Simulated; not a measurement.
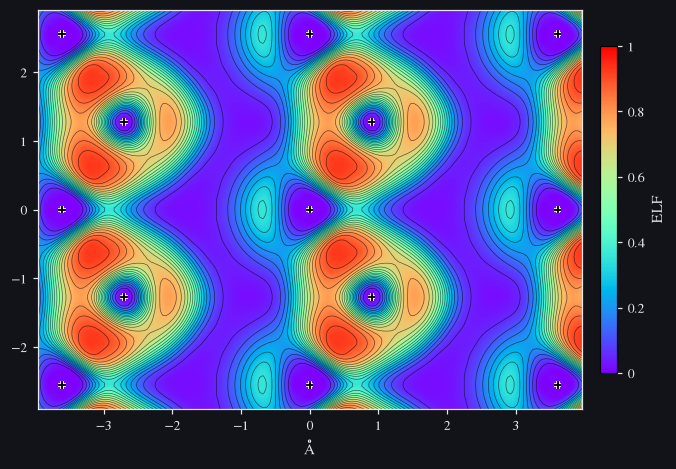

The electron localisation function on a plane through atoms (crosses mark nuclei in the plane).

The calculation used DFT r2SCAN, scalar-relativistic, plane waves, PAW.

Candidates:
A. HfO2, a = 4.84 Å, b = 4.84 Å, c = 3.22 Å, α = 90.00°, β = 90.00°, γ = 90.00°. Space group P4₂/mnm; a cell that goes back to a database of computed crystals (as listed there, or changed since), not necessarily the ambient phase.
B. BN, a = 3.61 Å, b = 3.61 Å, c = 3.61 Å, α = 90.00°, β = 90.00°, γ = 90.00°. Space group F-43m; a cell that goes back to a database of computed crystals (as listed there, or changed since), not necessarily the ambient phase.

> Which candidate gave the map?

Candidate B: BN on the (101) plane of the conventional cell, which holds B and N. B–N (1.56 Å): the ELF peaks at about 0.95 between the atoms (a polar covalent bond).

Time and hardware: of two timed runs behind this (r2SCAN single point), the shorter took 3.5 s of wall time and the longer 44 s, on 1 to 2 threads of Arm Neoverse V1 or Intel Xeon Platinum 8259CL (Skylake/Cascade Lake). Shared hosts; development build.
